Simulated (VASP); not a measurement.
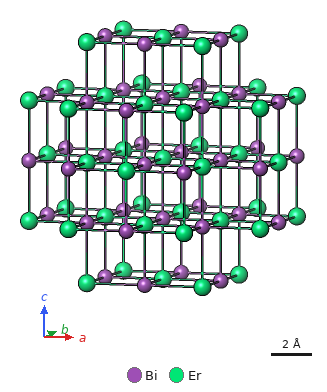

Starting structure of crystalline ErBi (set up in Fm-3m). A ball-and-stick model of the conventional cell (4 times the calculation's cell), seen slightly off an axis. Lengths and directions refer to the drawn axes.

The run lets cell and atoms move.

Computed with Kohn-Sham DFT of a periodic cell, PBEsol with D4, VASP PAW PBE potentials, recommended in VASP.

Input file:
```
PREC = Accurate
ENCUT = 600
EDIFF = 1E-6
ISMEAR = -1
SIGMA = 0.05
LREAL = False
LASPH = True
NELM = 100
ALGO = Normal
ISIF = 3
LWAVE = False
LCHARG = False
ISPIN = 2
MAGMOM = 0 3
LORBIT = 11
LMAXMIX = 6
GGA = PS
IVDW = 13
IBRION = 2
NSW = 40
EDIFFG = -0.005
```

Run as
```bash
cat potpaw_PBE.64/Bi_d/POTCAR potpaw_PBE.64/Er/POTCAR > POTCAR
mpirun -np 1 vasp_std > vasp.out
```

The structure:
```
Bi Er
1.0
     0.00000    3.09300    3.09300
     3.09300    0.00000    3.09300
     3.09300    3.09300    0.00000
Bi Er
1 1
Direct
  0.00000 0.00000 0.00000
  0.50000 0.50000 0.50000
```

### Where does the relaxation end?

No atom moves by more than 0.005 Å relative to the cell. The drawn cell changes as follows: a = b = c 6.186 → 6.229 Å (+0.7 %); the volume changes by +2.1 %. Some distances before and after: Bi–Er 3.093 → 3.115 Å. The space group stays Fm-3m (No. 225). After 11 geometry steps the energy has fallen by 3.7 meV per cell of the calculation. All forces vanish by symmetry, so only the cell relaxes. The pressure goes from 1.00 to 0.03 GPa.

History of the run:

```tsv
step	E − E(0), meV/atom	pressure, GPa	volume, Å³/atom
0	0.00	1.00	29.590
1	-1.61	0.32	30.387
2	-0.03	-1.18	30.786
3	-1.42	-0.48	30.472
4	-1.55	-0.32	30.421
5	-1.59	-0.33	30.404
6	-1.83	0.17	30.130
7	-1.83	0.11	30.191
8	-1.81	-0.16	30.244
9	-1.83	0.04	30.212
10	-1.82	-0.17	30.224
11	-1.83	0.03	30.216
```

The PBEsol+D4 cell relaxation behind this (2 atoms in its input) took 14 min (wall time) on one MPI rank of AMD EPYC 9R45 (Zen 5). The host was shared with other jobs.
